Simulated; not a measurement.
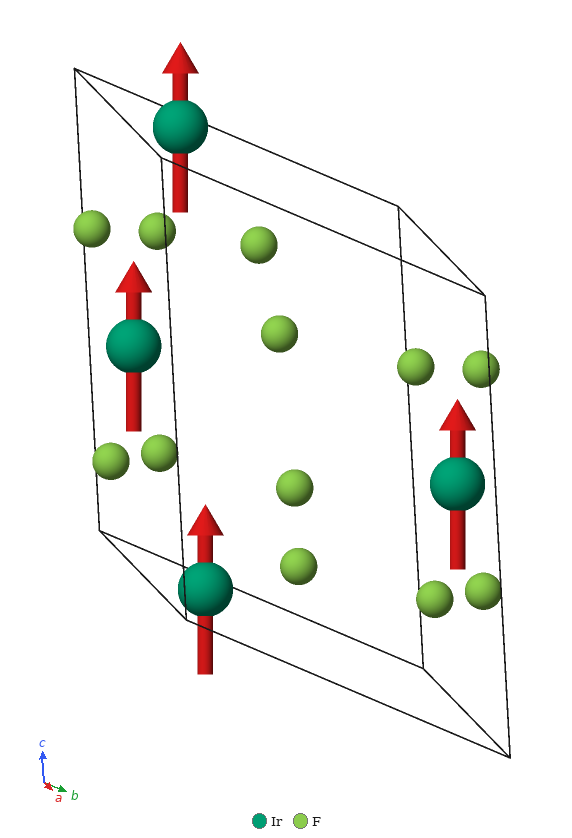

A spheres-only rendering, viewed slightly off an axis. Thin lines show the cell (the run's own, in a reduced setting), with boundary atoms drawn in all their periodic places. Arrows are the site magnetic moments above 0.25 μB (those induced on non-metal atoms are left out); longer means larger, and red and blue are up and down (without spin-orbit coupling the axis itself is arbitrary).

This is the state reached for IrF4. Theory: DFT PBE, scalar-relativistic, plane waves, PAW. Numerical settings: a kinetic-energy cutoff of 420 eV, k-points about 0.17 Å⁻¹ apart, Gaussian smearing of 0.1 eV, collinear spins.

Question: What is the magnetic arrangement?

Answer: Ferromagnetic (within this cell). Site moments: 2 Ir +0.4 μB. The net spin moment of the whole cell is 2.0 μB, including what lies between the atoms and on sites without an arrow.

The structure comes from a structure listed in the Materials Project. The geometry was optimised with DFT PBE, scalar-relativistic, plane waves, PAW.

Time and hardware: the PBE cell relaxation behind this (10 atoms in its input) took 4.9 min on one thread of Intel Xeon Platinum 8488C (Sapphire Rapids), with a peak memory of 1.2 GiB. The host was shared, and the program was a development build.
